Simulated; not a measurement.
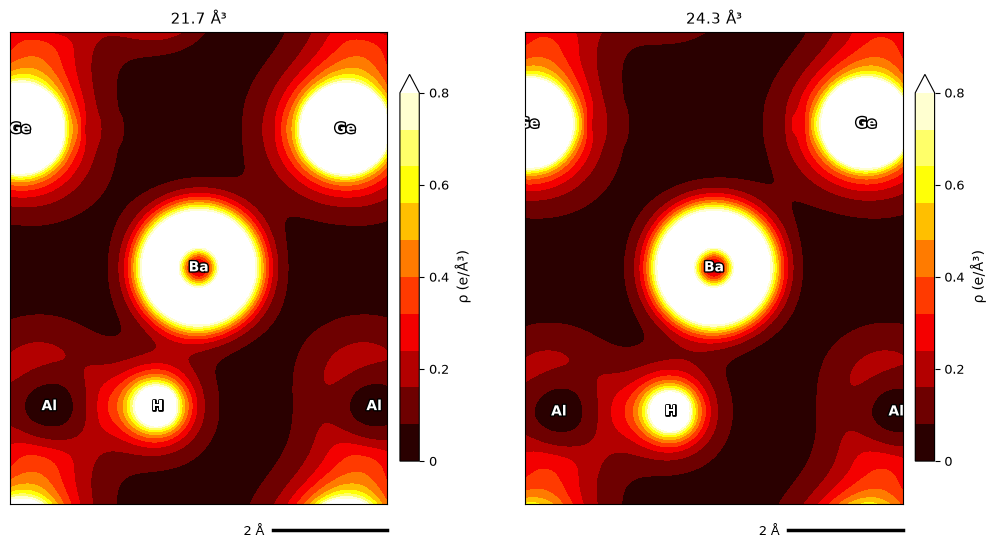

BaAlGeH. The valence charge density (pseudo) of cells scaled evenly to different volumes (given per atom above each panel), on the (110) plane of each (indices in the axes of the cell below), at one length scale and on one colour scale.

These are results of DFT PBE, scalar-relativistic, plane waves, PAW, not measurements.

Core electrons are frozen (PAW), and the valence fields are smoothed inside the atomic spheres.

The largest cell:

```
CELL_PARAMETERS angstrom
4.35980 0.00000 0.00000
-2.17990 3.77569 0.00000
0.00000 0.00000 5.90186
ATOMIC_POSITIONS crystal
Ba 0.00000 0.00000 0.00012
Al 0.66667 0.33333 0.54095
Ge 0.33333 0.66667 0.45103
H 0.66667 0.33333 0.87280
```

| volume (Å³/atom) | Al–H contact in the plane (Å) | ρ at its midpoint (e/Å³) | pressure (GPa) | gap on the mesh (eV) | 
| --- | --- | --- | --- | --- |
| 21.69 | 1.886 | 0.282 | 1.7 | 0.57 | 
| 22.55 | 1.911 | ? | ? | ? | 
| 24.29 | 1.959 | 0.258 | −3.2 | 0.62 | 

### Estimate the missing row, and compare with the calculation.

Over the known rows ln ρ falls by 1.22 per Å of Al–H distance (the line through the two), which gives 0.274 e/Å³ at 1.911 Å; the calculation gives 0.274 e/Å³. For the pressure, a straight line in volume between the neighbouring rows gives 0.1 GPa; the calculation gives −0.3, lower because pressure rises ever faster on compression. For the gap on the mesh, a straight line in volume between the neighbouring rows gives 0.59 eV; the calculation gives 0.58.

Time and hardware: 3 timed runs behind this (PBE single point; inputs of 4 atoms) took 18 to 22 s of wall time each, on one thread of Arm Neoverse V2. Launch command: `dft run input.yaml --threads 1 --pin off --max-ram 2048MiB --backend cpu --events-out ev --progress --plain --runs-dir out`. The hosts were shared, so the times are rough. The program was a development build.
